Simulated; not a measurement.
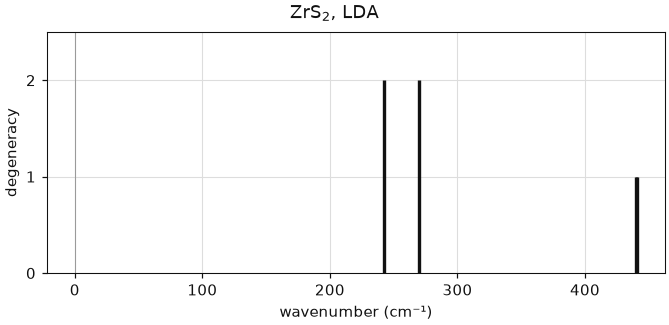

The picture above shows the zone-centre optical phonon frequencies (the three acoustic modes are left out) for ZrS₂, space group P-3m1 (No. 164).

The given structure:
```
Zr S
1.0
     3.19526    0.00000    0.00000
    -1.59763    2.76717    0.00000
     0.00000    0.00000    5.06124
Zr S
1 2
Direct
  0.00000 0.00000 0.00000
  0.33333 0.66667 0.31003
  0.66667 0.33333 0.68997
```

How it was computed, with an electronic-structure code: harmonic phonon frequencies at the zone centre with atoms at rest in the given cell, without the long-range term of polar modes, the three translations left out, imaginary frequencies are negative; plane waves with PAW datasets, Γ-centred k mesh. Level: LDA, no spin polarisation.

- wave cutoff: 420 eV
- k mesh: 18×18×8
- occupations: Fermi–Dirac
- smearing width: 0.15 eV
- pressure: 35 GPa
- phonon method: linear response

This calculation gives: highest mode 440.9 cm⁻¹ and lowest optical mode 242.6 cm⁻¹.

Now the cell is expanded by 12.6 % in volume, to 16.79 Å³/atom, with shape and atoms relaxed (pressure 18 GPa against 35). The second calculation uses k mesh 12×12×8. How do these quantities change?

The highest mode falls from 440.9 to 396.5 cm⁻¹ (−10 %) and the lowest optical mode falls from 242.6 to 217.1 cm⁻¹ (−11 %). The shift of the highest mode amounts to a Grüneisen parameter of 0.90.

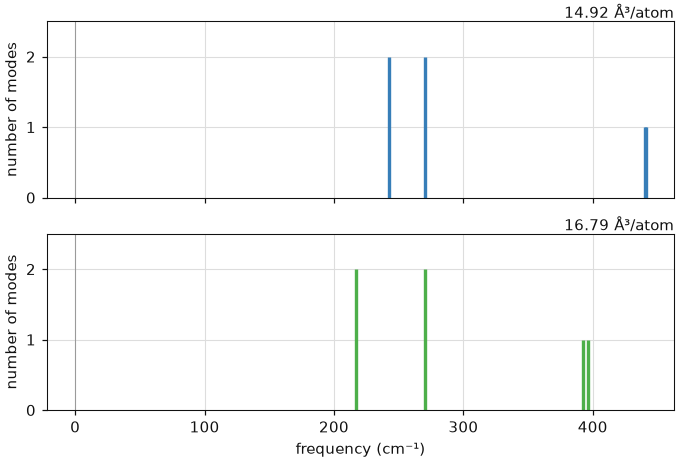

The two results together.

For both, limits of the calculation: metal sensitive to the k mesh.

Timing: of two timed runs behind this (LDA phonon), the shorter took 97 s of wall time and the longer 3.2 min, on one thread of Arm Neoverse V2. Launch command: `dft run input.yaml --threads 1 --pin off --max-ram 3072MiB --backend cpu --events-out ev --progress --plain --runs-dir out`. The hosts were shared with other jobs. The program was a development build.
